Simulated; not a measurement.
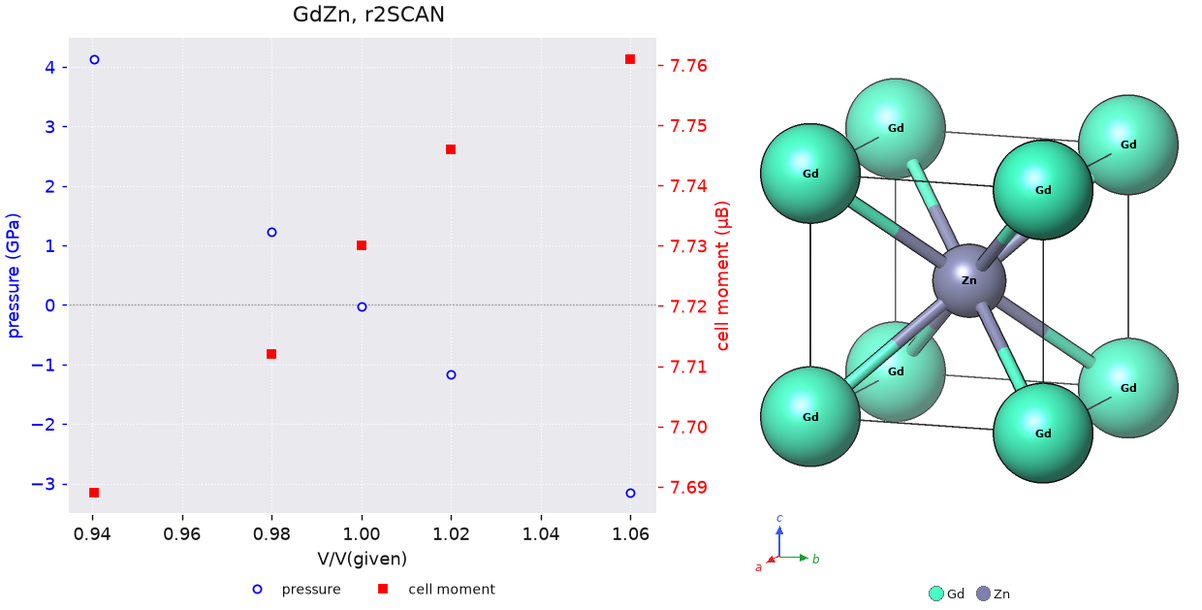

The plot gives the computed pressure and cell moment against V/V(given) for GdZn, space group Pm-3m (No. 221). The conventional cell is drawn beside the plot.

Cell as given: a = 3.584 Å, b = 3.584 Å, c = 3.584 Å, α = 90.00°, β = 90.00°, γ = 90.00°; 2 atoms.

How it was computed, with an electronic-structure code: periodic Kohn-Sham DFT of a crystal at fixed atoms, scaled to the stated factor times the given cell; pressure positive in compression. Level: r2SCAN, collinear spin. The state reached is ferromagnetic.

method frozen-core PAW; relativity scalar; k mesh 11×11×11; occupations Fermi–Dirac; smearing width 0.03 eV; wave cutoff 500 eV; PAW set soft_2.

V(given) is 23.02 Å³/atom.

Q: How does the pressure vary with V/V(given)?

A: It falls from 4.135 GPa at V/V(given) 0.941 to −3.156 GPa at 1.060, and changes sign near 1.000.

Q: Read off the course of the cell moment.

A: It rises from 7.689 μB at V/V(given) 0.941 to 7.761 μB at 1.060.

Keep in mind: PAW files made with PBE; no spin-orbit coupling on heavy atoms; open f shell, the state may not be the lowest.

Timing: 5 timed runs behind this (inputs of 2 atoms) took 35 to 52 s of wall time each (median 40 s), on one thread (processor not recorded). The program was a development build.
